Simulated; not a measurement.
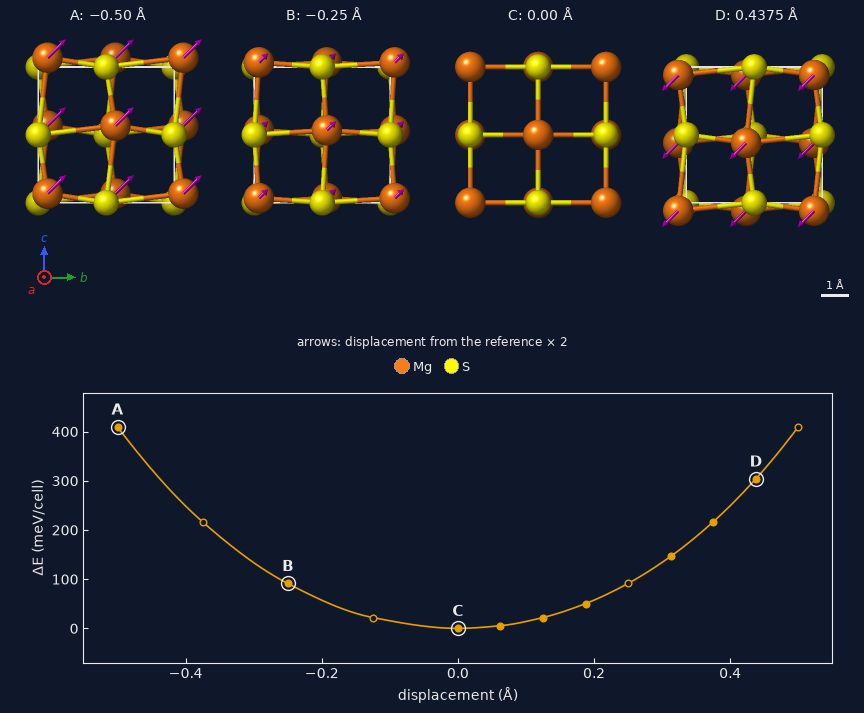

Crystalline MgS (Fm-3m): the whole Mg sublattice is shifted rigidly, towards the nearest copy of atom 1 (Mg) at 3.679 Å, all else fixed. The lettered frames are marked on the plot. Hollow markers are points alike by symmetry, not computed again. The picture is a ball-and-stick view of the conventional cell (4 times the calculation's cell), seen along the a axis. Purple arrows: displacements from the reference. Lengths and directions refer to the drawn axes.

These are results of an electronic-structure code, DFT PBEsol, scalar-relativistic, plane waves, PAW, not measurements. Settings: plane-wave cutoff 420 eV; k-point mesh 8 × 8 × 8; occupations gaussian; smearing width 0.05 eV; no spin polarisation. Energies (free energies at the smearing named) are counted from the cell as listed in its source, which wasn't relaxed.

### Read off the main features of the energy profile.

The lowest computed point lies at the displacement 0.00 Å (0 meV/cell). The end points stand at 409 meV/cell (−0.50 Å) and 409 meV/cell (0.50 Å). A fit over the points gives a curvature at zero of about 2.8 eV/Å² per cell. The well is symmetric. At the highest point the shortest interatomic distance is 2.28 Å, against 2.60 Å in the reference. The distortion takes the space group from Fm-3m to Imm2.

Run times: 9 of the runs behind this (PBEsol single point; inputs of 2 atoms) took 1.6 to 3.8 s of wall time each (median 3.7 s), on one thread of Arm Neoverse N1 or Arm Neoverse V1. Launch command: `dft run input.yaml --threads 1 --pin off --max-ram 2560MiB --backend cpu --events-out ev --progress --plain --runs-dir out`. The hosts were shared with other jobs. The program was a development build.
